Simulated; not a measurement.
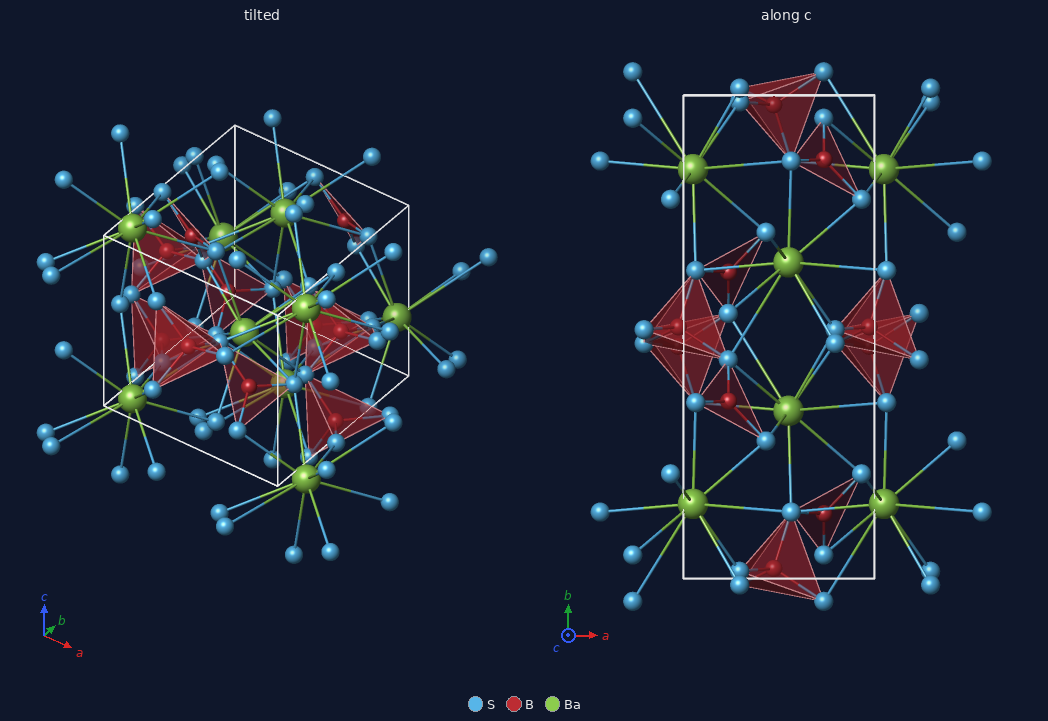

An orthographic polyhedral view of the structure, slightly off an axis and along the c axis. The wireframe shows the conventional unit cell. Some neighbours outside the box are added. Cell: a = 6.75 Å, b = 15.95 Å, c = 6.13 Å, α = 90.00°, β = 110.96°, γ = 90.00°.

Provenance: a structure as deposited in the Crystallography Open Database, scaled to 104.9 % of the listed volume; not relaxed. It was run through an electronic-structure code as a DFT input.

Q: Describe the arrangement of the atoms.

A: The formula is BaB2S4. It belongs to space group Cc (No. 9) and has a base-centred monoclinic lattice. With Z = 4, the cell contains 4 Ba, 8 B, 16 S. B takes two kinds of site: 4a with three S in a trigonal planar arrangement at about 1.8 Å; 4a with four S in a tetrahedral arrangement at about 1.9 Å. With all bonds counted the structure is a three-dimensional framework. Leaving out the bonds to Ba, what remains is BS2 chains along [001].

All computed values are from DFT, PAW plane waves, PBEsol. Settings: a basis cut at 420 eV, k-points about 0.22 Å⁻¹ apart, Fermi-Dirac smearing of 0.012 eV, no spin polarisation.

Q: Is the electronic structure metallic or gapped?

A: A semiconductor at this level, with a gap of 2.61 eV on the k-mesh.

Q: What charge does Bader's analysis assign to each element?

A: Ba +1.50 e; B +1.31 to +1.51 e; S -1.17 to -1.01 e.

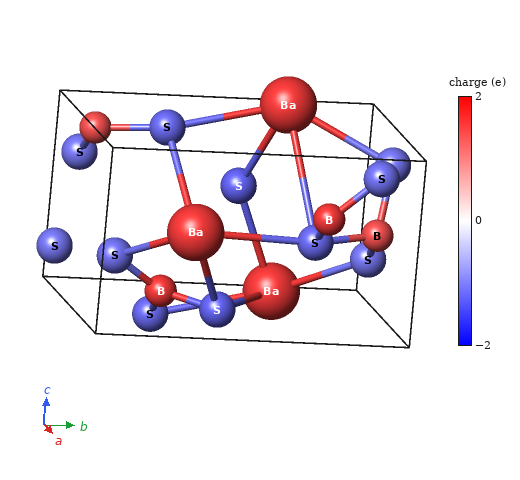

The atoms coloured by those charges. The run's cell of 14 atoms is drawn, so axes and origin can differ from the first picture.

Q: Does this geometry sit at a stationary point of the energy?

A: No. The largest force is 0.55 eV/Å, on S. The pressure is -3.7 GPa, so the cell would contract.

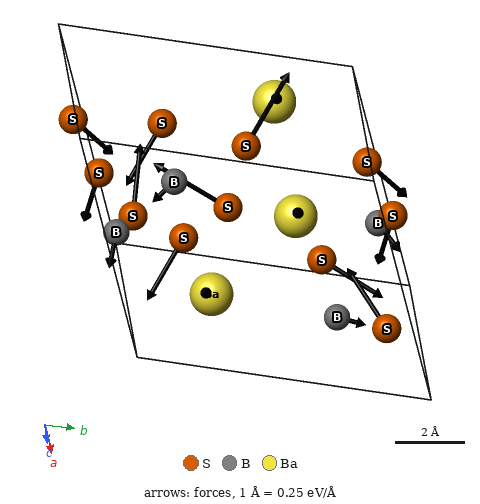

The forces as arrows. The run's cell of 14 atoms is drawn, so axes and origin can differ from the first picture.

Timing: the run behind this (14 atoms in its input) needed 4.7 min of wall time on one thread (processor not recorded). The program was a development build.
